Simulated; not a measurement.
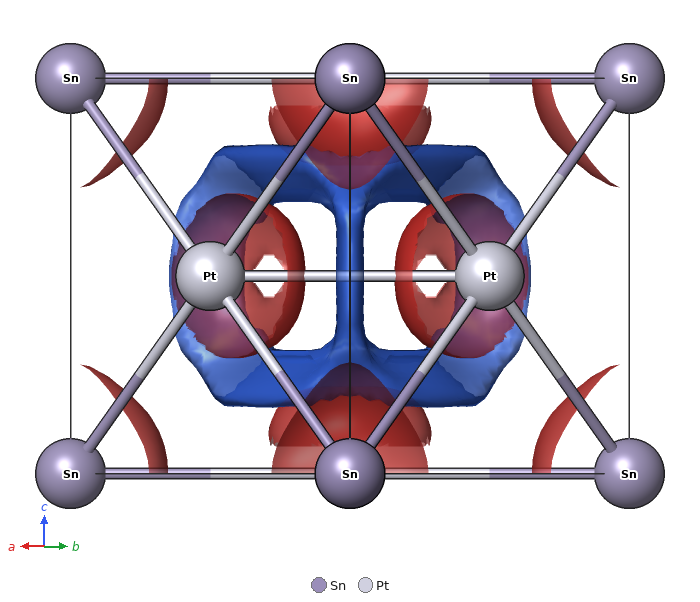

The picture shows: SnPt$_{3}$. Bonding charge density, ρ(crystal) − Σ ρ(neutral atoms): blue surfaces at +0.04 and red ones at −0.04 e/Å³, in the conventional cell seen along [110] (the regions close to the nuclei are left out). Cores are masked to 0.9 Å (Sn) and 0.9 Å (Pt).

Space group Pm-3m; the calculation finds a residual pressure of about 10 GPa at this fixed cell.

These are results of an electronic-structure code, DFT PBE, scalar-relativistic, plane waves, PAW, not measurements.

Core electrons are frozen (PAW), so the fields are smoothed inside the atomic spheres.

### Read the map: where is density gained and where lost?

Pt–Pt (2.83 Å): Δρ is +0.05 e/Å³ at the midpoint.
- Pt–Sn (2.83 Å): Δρ is +0.03 e/Å³ at the midpoint.
- Over the whole cell, outside the masked cores, the largest gain, 0.05 e/Å³, lies 1.4 Å from a platinum nucleus, and the largest loss lies at the edge of the masked cores of Sn and Pt.
- The rearranged charge, half the integral of |Δρ|, is about 0.26 e an atom.
- Bader charges: Sn +1.21 and Pt −0.40 e. Among metals such charges hang on how the charge between the atoms is shared out.

Cost: the run behind this (4 atoms in its input) took 36 s of wall time on one thread of Arm Neoverse N1, with a peak memory of 0.36 GiB. Launch command: `dft run input.yaml --threads 1 --pin off --max-ram 2560MiB --backend cpu --events-out ev --progress --plain --runs-dir out`. The host was shared, and the program was a development build.
